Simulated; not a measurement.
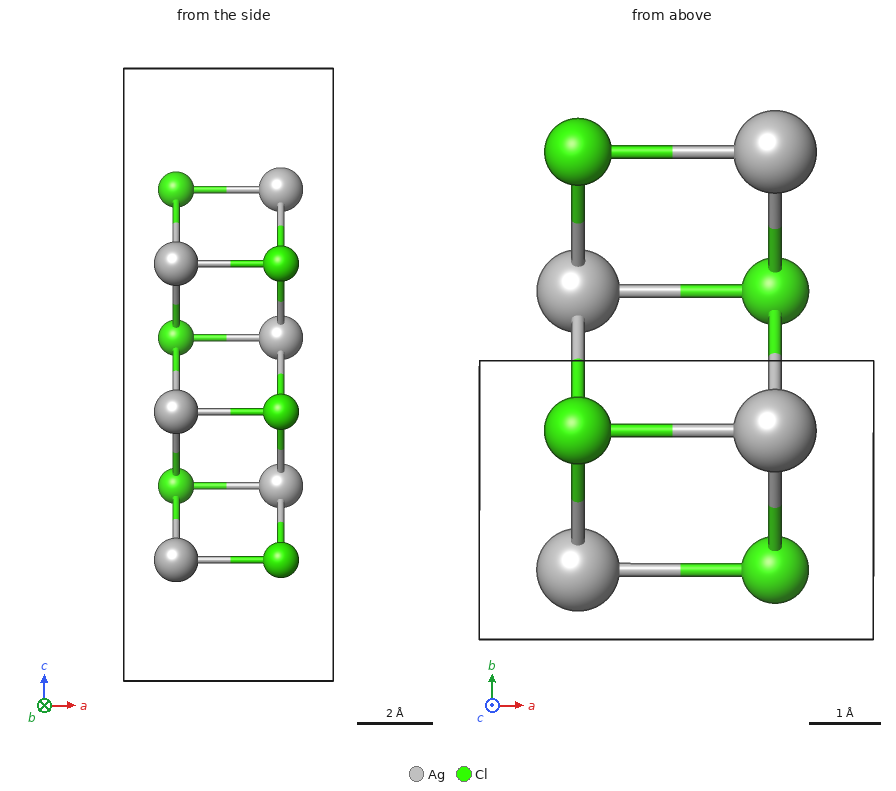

A ball-and-stick picture of a periodic slab, seen from the side and from above. The surface normal points up in side views; the box is the simulation cell. 1×2 cells are drawn in the plane, with atoms at the edges repeated.

The cell holds 6 Ag, 6 Cl.

Q: How is each face terminated?

A: The top face ends in Ag and Cl, the bottom face in Ag and Cl. The two faces are alike.

Q: Estimate the thickness.

A: About 10 Å from the lowest to the highest atom, with about 6 Å of vacuum to the next image.

Q: State the number of planes and their content from above.

A: Six planes: AgCl / AgCl / AgCl / AgCl / AgCl / AgCl.

Its origin is a structure listed in the Materials Project. The crystal was then opened or pressed together across a cut. It went into a calculation with the program.

The PBE single point behind this (12 atoms in its input) took 68 s (wall time) on 2 threads of Arm Neoverse V1, with a peak memory of 1.4 GiB. The host was shared with other jobs. The program was a development build.
